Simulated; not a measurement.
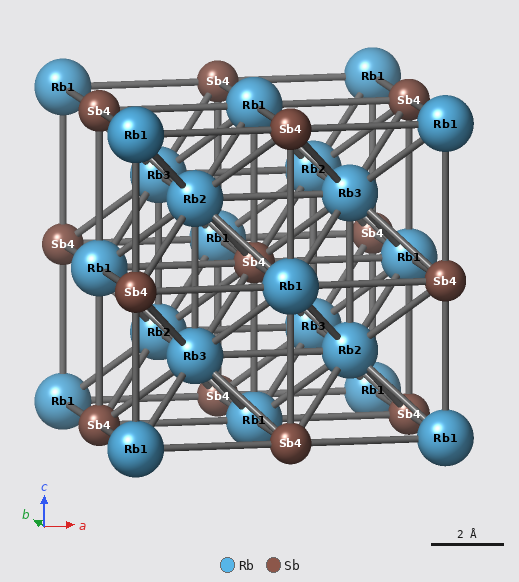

The starting point is a symmetric starting cell of Rb3Sb. The picture is a ball-and-stick view of the conventional cell (4 times the calculation's cell), seen slightly off an axis. Lengths and directions refer to the drawn axes.

All numbers below come from an electronic-structure code, DFT PBE, scalar-relativistic, plane waves, PAW. Settings: plane-wave cutoff 420 eV; k-point mesh 8 × 8 × 8; occupations gaussian; smearing width 0.05 eV; no spin polarisation.

Now this is done to it. All lengths are scaled by +4.5 % (volume +14.3 %), the atoms keeping their fractional coordinates. No relaxation follows. The starting cell wasn't computed here and needn't be at equilibrium, so the pressure needn't be due to the change alone.

**What does the calculation give for the changed structure?**

The pressure is −0.9 GPa (not all of it need come from the change, since the unchanged cell can be under pressure at this level too). All forces vanish by symmetry. Some distances before and after: Rb–Sb 4.432 → 4.633 Å, Rb–Rb 4.432 → 4.633 Å, Rb–Rb 3.838 → 4.012 Å, Rb–Sb 3.838 → 4.012 Å. The space group stays Fm-3m (No. 225).

Drawn alike, the variant:

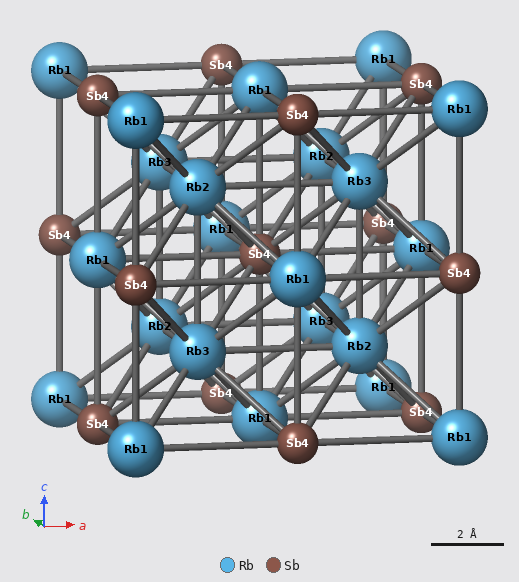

Timing: the PBE single point behind this (4 atoms in its input) took 8 s (wall time) on one thread (processor not recorded). The program was a development build.
